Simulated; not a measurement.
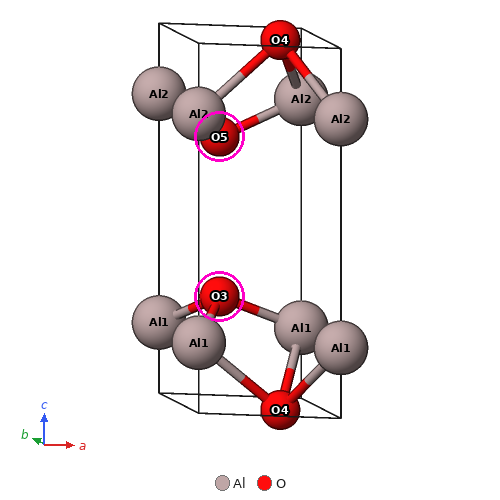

The system is Al2O3 (P-6m2, No. 187; 5 atoms in the cell); the picture shows the reference structure. 
- The energy is mapped over a free internal coordinate and the cell.
- Coordinates scanned: (1) shift of O3 along [0 0 1] of the conventional cell, Cartesian (0 0 1), its symmetry partners moved as symmetry demands (measured in the relaxed cell); (2) volume per atom at fixed shape.
- Nothing is relaxed (all other coordinates fixed).
- Grid: 7 × 7 points.
- Points are written as (first, second).
- All energies are given in meV/atom relative to the lowest grid point.
- These are results of an electronic-structure code, DFT PBE+D3(BJ), scalar-relativistic, plane waves, PAW, not measurements. Settings: cutoff 520 eV, k-mesh 9×9×4 in the order of the run's cell vectors, gaussian smearing 0.05 eV, no spin polarisation.

Its coordinates:

```
CELL_PARAMETERS angstrom
2.86720 0.00000 0.00000
-1.43360 2.48307 0.00000
0.00000 0.00000 7.29626
ATOMIC_POSITIONS crystal
Al 0.00000 0.00000 0.19074
Al 0.00000 0.00000 0.80926
O 0.33333 0.66667 0.28409
O 0.66667 0.33333 0.00000
O 0.33333 0.66667 0.71591
```

Range: shift of O3 along [0 0 1] of the conventional cell, Cartesian (0 0 1), its symmetry partners moved as symmetry demands (measured in the relaxed cell) from −0.15 to 0.15 Å; volume per atom at fixed shape from 9.558 to 11.220 Å³.

### What will the energy surface look like?

The lowest grid point is at (0.00 Å, 10.389 Å³). It is the only kind of minimum in the scanned range. The highest grid point, (−0.15 Å, 9.558 Å³), lies 195 meV/atom above the lowest. Round the minimum the valley is somewhat tilted: raising the first coordinate shifts the best value of volume per atom at fixed shape downwards (coupling k₁₂/√(k₁₁k₂₂) about 0.5). The gap on the k-mesh is 4.6 eV at the lowest point and runs from 3.2 to 5.6 eV over the map.

| second ↓, first → | −0.15 | −0.10 | −0.05 | 0.00 | 0.05 | 0.10 | 0.15 |
| --- | --- | --- | --- | --- | --- | --- | --- |
| 11.220 | 60 | 34 | 26 | 34 | 59 | 100 | 156 |
| 10.943 | 58 | 27 | 13 | 16 | 36 | 72 | 125 |
| 10.666 | 65 | 27 | 7 | 4 | 19 | 50 | 99 |
| 10.389 | 81 | 36 | 9 | 0 | 9 | 35 | 79 |
| 10.112 | 107 | 54 | 20 | 5 | 7 | 28 | 66 |
| 9.835 | 144 | 84 | 42 | 19 | 14 | 29 | 61 |
| 9.558 | 195 | 126 | 76 | 44 | 32 | 40 | 66 |

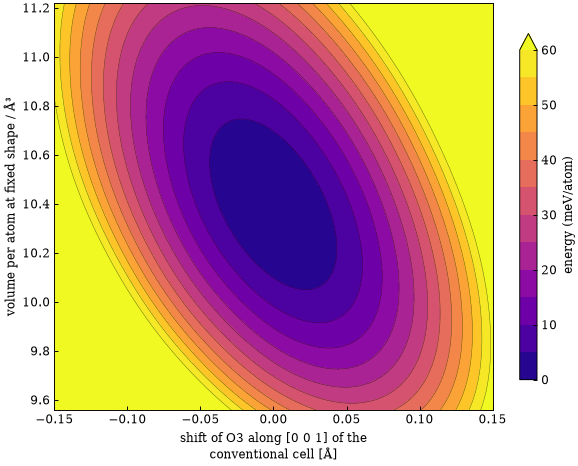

Drawn: filled contours, one colour for all values above the top of the scale. Between grid points the surface is interpolated.

Each point was launched as `dft run input.yaml --threads 1 --pin off --max-ram 2048MiB --backend cpu --events-out ev --progress --plain --runs-dir out`. The whole map (49 points run) took 7.4 min on 1 thread of Arm Neoverse N1, on a shared host.

PAW datasets: the set soft_1.
